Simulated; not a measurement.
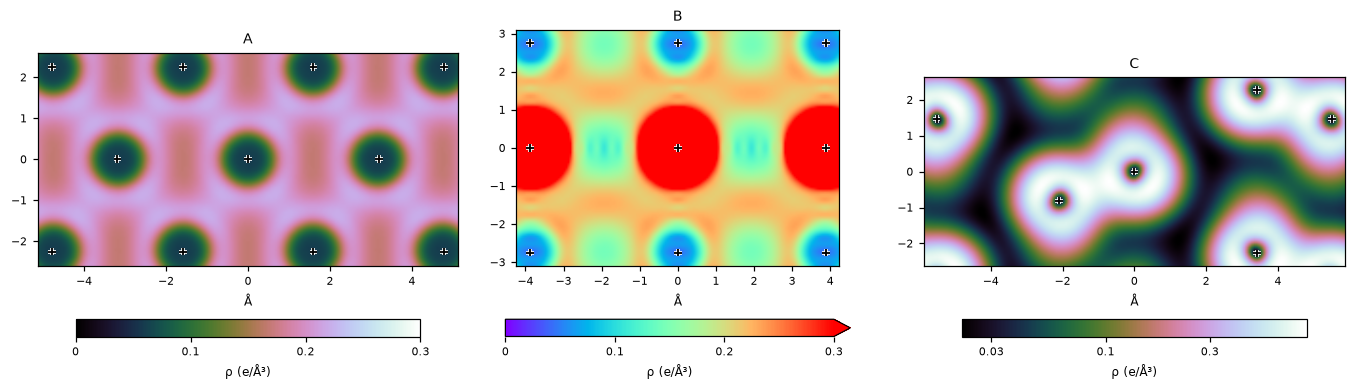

The valence pseudo-density of 3 systems, each on a plane through atoms (crosses mark nuclei in the plane).

Computed with DFT r2SCAN, scalar-relativistic, plane waves, PAW.

System 1: P, the (100) plane of the conventional cell. Space group Cmce.

```
P
1.0
     3.29938    0.00000    0.00000
     0.00000   11.02004    0.00000
     0.00000    0.00000    4.55802
P
8
Direct
  0.00000 0.09539 0.08853
  0.50000 0.59539 0.08853
  0.00000 0.40461 0.58853
  0.50000 0.90461 0.58853
  0.00000 0.90461 0.91147
  0.50000 0.40461 0.91147
  0.00000 0.59539 0.41147
  0.50000 0.09539 0.41147
```

System 2: Al, the (011̄) plane of the conventional cell. Space group Im-3m; a cell that goes back to a database of computed crystals (as listed there, or changed since), not necessarily the ambient phase; computed without spin polarisation.

```
Al
1.0
     3.18874    0.00000    0.00000
     0.00000    3.18874    0.00000
     0.00000    0.00000    3.18874
Al
2
Direct
  0.00000 0.00000 0.00000
  0.50000 0.50000 0.50000
```

System 3: Al₃Cu, the (001) plane of the calculation cell. Space group Pm-3m; a cell that goes back to a database of computed crystals (as listed there, or changed since), not necessarily the ambient phase; computed without spin polarisation.

Q: Match each panel to its system.

A: Panel A is system 2, Al: the plane holds Al. Al–Al (2.76 Å): the density is about 0.21 e/Å³ at the midpoint. Panel B is system 3, Al₃Cu: the plane holds Al and Cu. Al–Cu (2.75 Å): ρ is about 0.24 e/Å³ halfway, with its minimum of 0.21 e/Å³ about 1.2 Å from Al. Panel C is system 1, P: the plane holds P. P–P (2.25 Å): ρ at the midpoint is about 0.74 e/Å³.

Wall times: r2SCAN cell relaxation, 7 s on one thread of Intel Xeon Platinum 8488C (Sapphire Rapids); r2SCAN single point (2 runs, 4 to 16 atoms), 2.7 to 3 min each on 1 to 2 threads of Arm Neoverse V1. Launch command of the longest: `dft run input.yaml --threads 1 --pin off --max-ram 2560MiB --backend cpu --events-out ev --progress --plain --runs-dir out`. Each time covers all that its run computed. The hosts were shared, and the program was a development build.
